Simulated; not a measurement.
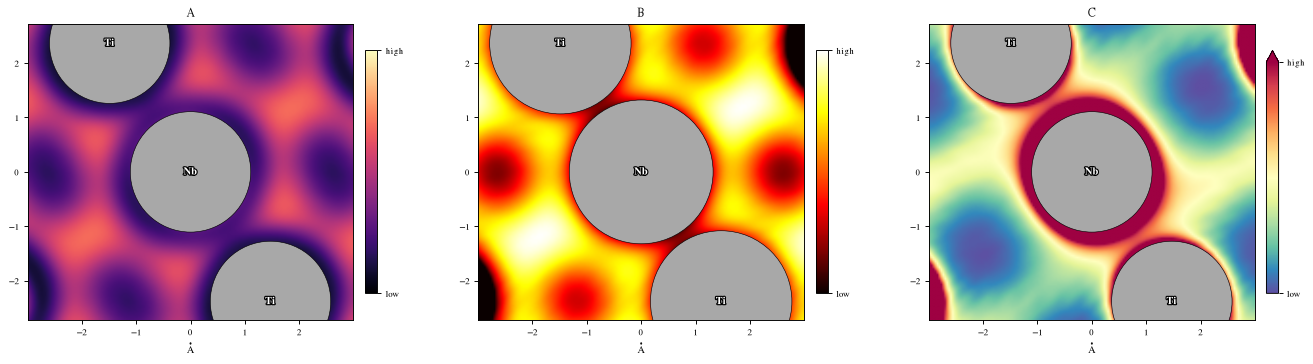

Ti3Nb: 3 fields on the (11̄0) plane of the conventional cell, with unlabelled colour scales. Grey discs cover the atomic cores.

Space group P1; a structure from a database of computed crystals, not necessarily the ambient phase; changed on purpose from its base cell (atoms moved at random by about 0.05 A); not relaxed (largest force 0.3 eV/Å); computed pressure about −5 GPa in this cell.

All numbers below come from Kohn-Sham DFT of a periodic cell, PBEsol, built-in PAW.

The panels show electron localisation function, electrostatic potential energy of an electron and valence pseudo-density in some order. Assign them.

Panel A: electron localisation function. Panel B: electrostatic potential energy of an electron (low next to the atoms, rising into the space between them). Panel C: valence pseudo-density. From the grid: Ti–Nb (2.79 Å): ρ is about 0.26 e/Å³ halfway; the ELF is about 0.25 at the midpoint (no shared electron pair shows on this line). Ti–Nb (2.80 Å): ρ is about 0.26 e/Å³ halfway; the ELF is about 0.25 at the midpoint; no shared electron pair shows on this line.

Cost: a run of the PBEsol single point behind this (4 atoms in its input) needed 51 s of wall time on one thread of Intel Xeon at 2.3 GHz, with a peak memory of 0.84 GiB. Command: `dft run input.yaml --threads 1 --pin off --max-ram 3584MiB --backend cpu --events-out ev --progress --plain --runs-dir out`. The host was shared, and the program was a development build.
